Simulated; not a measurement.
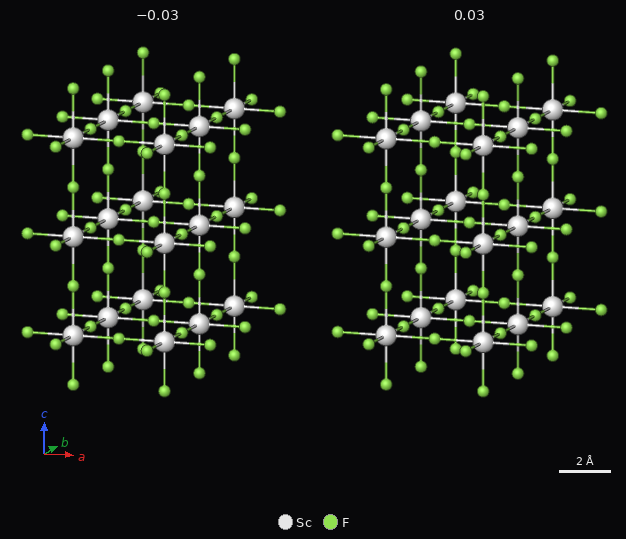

Solid ScF3 (set up in Pm-3m), under uniaxial strain along a (b, c relaxed, atoms fixed by symmetry), with energies (extrapolated to zero smearing) counted from the relaxed crystal, which is the row at zero. The picture shows the first and the last member. A ball-and-stick model of the cell of the calculation, repeated 1 × 2 × 2 with one cell outlined, seen slightly off an axis.

Computed with an electronic-structure code: DFT LDA, scalar-relativistic, plane waves, PAW. Set-up: plane-wave cutoff 420 eV; k-point mesh 6 × 6 × 6; occupations gaussian; smearing width 0.02 eV; no spin polarisation; force threshold 0.008 eV/Å.

| strain | energy (meV/atom) | a (Å) | b (Å) | band gap (eV) |
| --- | --- | --- | --- | --- |
| −0.03 | 13.59 | 3.854 | 3.981 | 6.38 |
| −0.02 | 5.78 | 3.894 | 3.978 | 6.38 |
| −0.01 | 1.45 | 3.933 | 3.976 | 6.37 |
| 0.0 | 0.00 | 3.973 | 3.973 | 6.36 |
| 0.01 | ? | ? | ? | ? |
| 0.02 | 5.10 | 4.052 | 3.968 | 6.23 |
| 0.03 | 11.08 | 4.092 | 3.965 | 6.15 |

Question: Fill in the missing row.

Answer: A parabola through three neighbouring rows (0.0, 0.02, 0.03) gives, with Lagrange weights, (0.3333)(0.00) + (1.0000)(5.10) + (−0.3333)(11.08) = 1.41 meV/atom. The calculation gives 1.33 meV/atom (a = 4.013 Å, b = 3.970 Å). The estimate is 0.08 meV/atom too high. For the gap a parabola through the rows 0.0, 0.02, 0.03 gives 6.30 eV, and the calculation 6.30 eV (semilocal gaps, lower than measured ones as a rule). From the first member to the last: F–Sc 1.927 → 2.046 Å, F–Sc 1.991 → 1.983 Å.

The whole series:

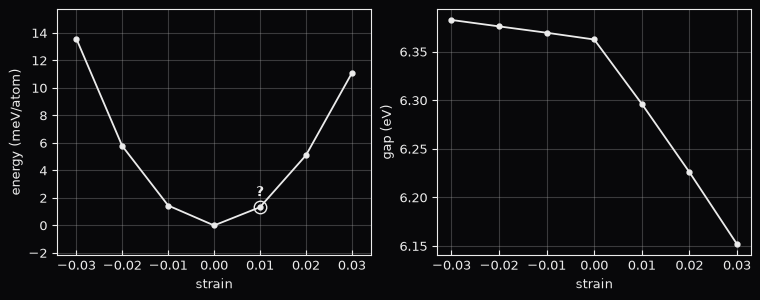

Whether another phase lies lower wasn't checked.

Wall time of the runs with 4 atoms in the input, where recorded: LDA single point, 1.7 s on one thread of Intel Xeon at 2.7 GHz; LDA cell relaxation (6 runs), 20 to 21 s each on one thread of Arm Neoverse V1. Launch command: `dft run input.yaml --threads 1 --pin off --max-ram 2560MiB --backend cpu --events-out ev --progress --plain --runs-dir out`. Each time covers all that its run computed. The hosts were shared, so the times are rough. The program was a development build.
